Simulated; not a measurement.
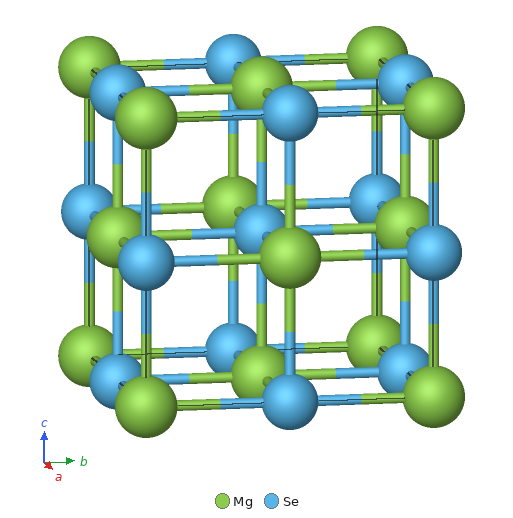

View slightly off an axis, drawn as a ball-and-stick model. One conventional unit cell is outlined, and atoms on its boundary appear in each equivalent place. Cell: a = 5.49 Å, b = 5.49 Å, c = 5.49 Å, α = 90.00°, β = 90.00°, γ = 90.00°.

Shown is a structure as deposited in the Crystallography Open Database, scaled to 102.2 % of the listed volume, as it stood before any relaxation. An electronic-structure calculation with the program was run on it.

> Notes on the structure:

The solid is MgSe. Space group Fm-3m (No. 225), lattice face-centred cubic. Type of structure: rock salt (NaCl type). Cell content 4 Mg, 4 Se; Z = 4. The coordination shell of Mg holds six Se in an octahedral arrangement at about 2.7 Å. Each Se has six Mg in an octahedral arrangement at about 2.7 Å. The bonds build a three-dimensional framework.

The numbers come from DFT, PAW plane waves, PBE0, spin-orbit, using a cutoff energy of 420 eV, k-points about 0.66 Å⁻¹ apart, Fermi-Dirac smearing of 0.1 eV, no moments seeded, so the run stays non-magnetic, spinor wavefunctions.

> Classify it as metallic or gapped, with the value.

An insulator at this level, with a gap of 4.08 eV on the k-mesh.

> What does a Bader analysis give?

Mg +1.69 e; Se -1.69 e.

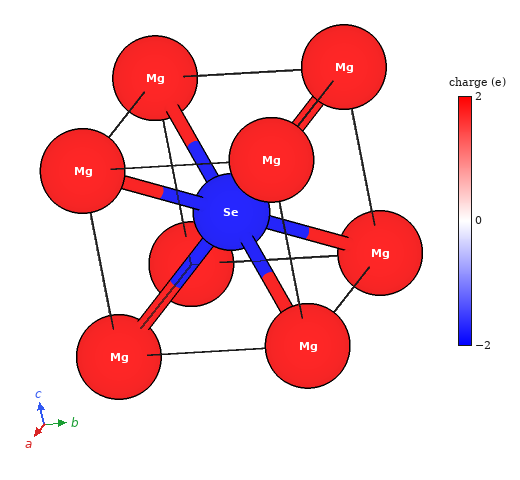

The atoms coloured by those charges. The run's cell of 2 atoms is drawn, so axes and origin can differ from the first picture.

> Is the structure relaxed at this level of theory?

No. All forces vanish to within 0.01 eV/Å. The pressure is 0.7 GPa, so the cell would expand.

Timing: the run behind this (2 atoms in its input) took 21 s on 2 threads (processor not recorded). The program was a development build.
